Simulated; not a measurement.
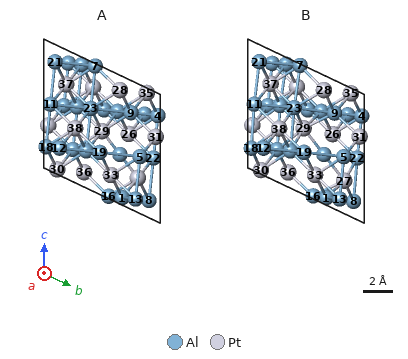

Two geometries of a defect cell of composition Al$_{25}$Pt$_{13}$ (started half-way along a vacancy jump, in the symmetry of that start), drawn at one scale. One is the start of a relaxation, the other its converged end. Style: ball-and-stick. Shown: the cell of the calculation (origin shifted), along the a axis.

Level of theory: DFT PBE, scalar-relativistic, plane waves, PAW. Set-up: plane-wave cutoff 420 eV; k-point mesh 3 × 3 × 3; occupations gaussian; smearing width 0.1 eV; no spin polarisation; atoms relaxed in a fixed cell; force threshold 0.02 eV/Å; at most 60 steps.

**Which one is relaxed?**

Structure B is the relaxed one. The largest moves, 0.26 Å, are those of Pt atoms. Largest moves by element: Pt 0.26 Å, Al 0.14 Å. The cell doesn't change. Near-neighbour distances that change, for instance: Al–Pt 2.102 → 2.362 Å, Al–Al 2.973 → 3.128 Å, Al–Al 2.973 → 3.072 Å, Al–Pt 2.575 → 2.498 Å. The energy falls by 1.171 eV per cell of the calculation in 3 accepted moves (5 points after the start). The largest force component goes from 3.5 to 0.016 eV/Å. The line search rejected the trial step at point 2 of the run, counted from 0. 1 step only repeated the SCF at the same geometry.

Cost: the PBE relaxation behind this (38 atoms in its input) needed 5.2 min on 4 threads of Intel Xeon at 2.3 GHz, with a peak memory of 2 GiB. The command was `dft run input.yaml --threads 4 --pin off --max-ram 2560MiB --backend cpu --events-out ev --progress --plain --runs-dir out`. The host was shared, and the program was a development build.
